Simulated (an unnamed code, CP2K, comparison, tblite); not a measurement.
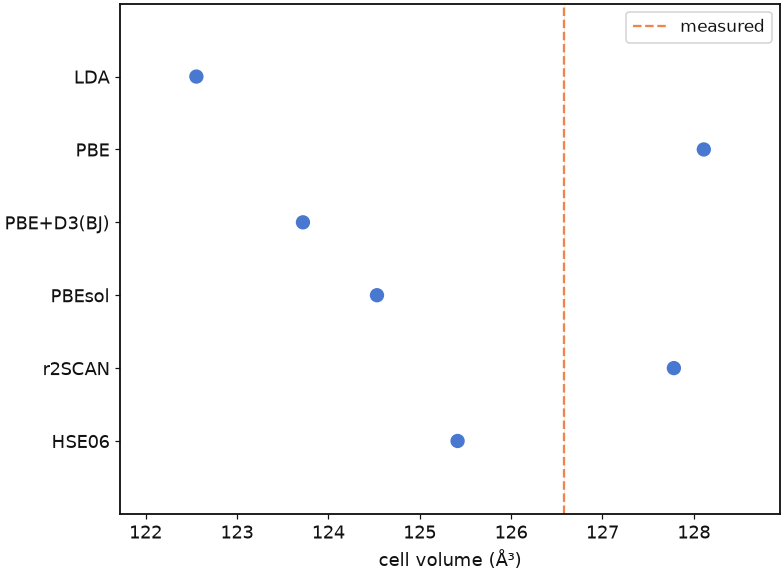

The picture above shows the volume of the conventional cell by several levels of theory beside the measured value for NbP (body-centred tetragonal), space group I4_1md (No. 109).

How it was computed, with the unnamed code: density functional and related methods for the ideal system with static nuclei, beside a published experiment.

The measurement: X-ray diffraction; single crystal grown by chemical vapour transport.

Settings: LDA: 420 eV, k mesh 18×18×18, own relaxed cell; PBE: 420 eV, k mesh 18×18×18, own relaxed cell; PBE+D3(BJ): 420 eV, k mesh 18×18×18, own relaxed cell; PBEsol: 420 eV, k mesh 18×18×18, own relaxed cell; r2SCAN: 500 eV, k mesh 18×18×18, own relaxed cell; HSE06: 420 eV, k mesh 6×6×6, own relaxed cell.

> What is the measured value?

The measured value is 126.584 ± 0.004 Å³.

> Which level comes nearest, and how far is each from the measurement?

About equally near: HSE06; r2SCAN. From nearest to farthest: HSE06 125.4 (−0.9 %); r2SCAN 127.8 (+0.9 %); PBE 128.1 (+1.2 %); PBEsol 124.5 (−1.6 %); PBE+D3(BJ) 123.7 (−2.3 %); LDA 122.6 (−3.2 %) (values in Å³).

Keep in mind: about the measurement and the calculation: same conventional tetragonal cell with four formula units; computed with static nuclei; runs made as convergence tests (coarser mesh, lower cutoff, thinner slab) are left out here.

Notes kept with the whole set of runs made for this paper; some concern runs or levels that aren't shown here:
- Warning in the output of PBE, cutoff lowered to 240 eV probe on 8×8×8, PBE, cutoff lowered to 240 eV relax on 18×18×18, PBE, cutoff lowered to 240 eV tightm on 18×18×18: Warning: basis.ecutwfc = 240 eV is below the records' recommended 420 eV, and the density's cutoff is lower with it unless basis.ecutrho_ratio is high enough to keep the records' density cutoff: compare with a run at a higher cutoff
- Levels with a program named in square brackets are cheap methods (force fields, semi-empirical and tight-binding models, small bases), run as shipped; force fields were fitted by their makers to measured properties of such substances, so their agreement is no prediction.
- The levels marked 'coarse k mesh' or 'cutoff lowered' are unconverged on purpose, to show what the saving costs.
- The runs used are flagged as follows: the cutoff lies below the one recommended for the datasets (PBE, cutoff lowered to 240 eV probe on 8×8×8, PBE, cutoff lowered to 240 eV relax on 18×18×18, PBE, cutoff lowered to 240 eV tightm on 18×18×18).
- The levels differ in their occupations: smearing of 0.15 eV for PBE, coarse k mesh, PBE, cutoff lowered to 240 eV, PBE, PBEsol, r2SCAN; smearing of 0.1 eV for LDA, PBE+D3(BJ); smearing of 0.02 eV for HSE06.
- A HSE06 run 'scf' ended as timeout; a repeat with other settings finished and is the one used.

The computed values:

```tsv
source	cell volume (Å³)
LDA	122.6
PBE	128.1
PBE+D3(BJ)	123.7
PBEsol	124.5
r2SCAN	127.8
HSE06	125.4
measured	126.6
```

Run times: 37 of the runs behind this took 1.7 s to 11 min of wall time each (median 35 s), on 1 to 4 threads of various Arm Neoverse and Intel Xeon processors. For example: PBE single point in the unnamed code (8 runs), 1.7 to 3.5 s each on 1 to 2 threads; r2SCAN single point in the unnamed code, 7.5 s on 2 threads; PBE cell relaxation in the unnamed code (5 runs), 17 s to 3.1 min each on 1 to 2 threads; PBEsol cell relaxation in the unnamed code (2 runs), 2.4 to 3.1 min each on 2 threads; HSE06 relaxation in the unnamed code, 7 min on 4 threads; LDA cell relaxation in the unnamed code, 11 min on 2 threads. This isn't a like-for-like benchmark. The hosts were shared with other jobs. The unnamed code was a development build.
